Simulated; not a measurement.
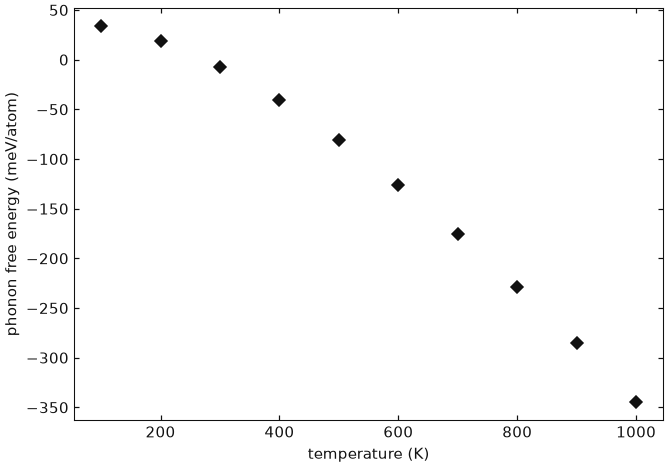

The figure shows the phonon free energy against temperature for TiCo, space group Pm-3m (No. 221).

Starting cell:
```
CELL_PARAMETERS angstrom
2.94008 0.00000 0.00000
0.00000 2.94008 0.00000
0.00000 0.00000 2.94008
ATOMIC_POSITIONS crystal
Ti 0.00000 0.00000 0.00000
Co 0.50000 0.50000 0.50000
```

Method: plane-wave density functional theory, PAW datasets, Gaussian smearing 0.15 eV: harmonic lattice thermodynamics at fixed volume from displacements in the supercell given. Level: PBEsol, collinear spin. The state reached is ferromagnetic.

- PAW set: soft_2
- wave cutoff: 420 eV
- k mesh of unit cell: 12×12×12
- supercell: (2, 2, 2)

Q: Read off the course of the phonon free energy.

A: It falls from 33 meV/atom at temperature 100 K to −344 meV/atom at 1000 K.

Q: What does the calculation give for the zero point phonon energy?

A: 35.9 meV/atom.

Keep in mind: a metal or a gap under 0.1 eV, low and unstable modes depend on mesh and smearing.

The PBEsol phonon run behind this took 3.2 min of wall time on 4 threads of Arm Neoverse V2, with a peak memory of 2.3 GiB. Command: `dft run input.yaml --threads 4 --pin off --max-ram 7168MiB --backend cpu --events-out ev --progress --plain --runs-dir out`. The host was shared with other jobs. The program was a development build.
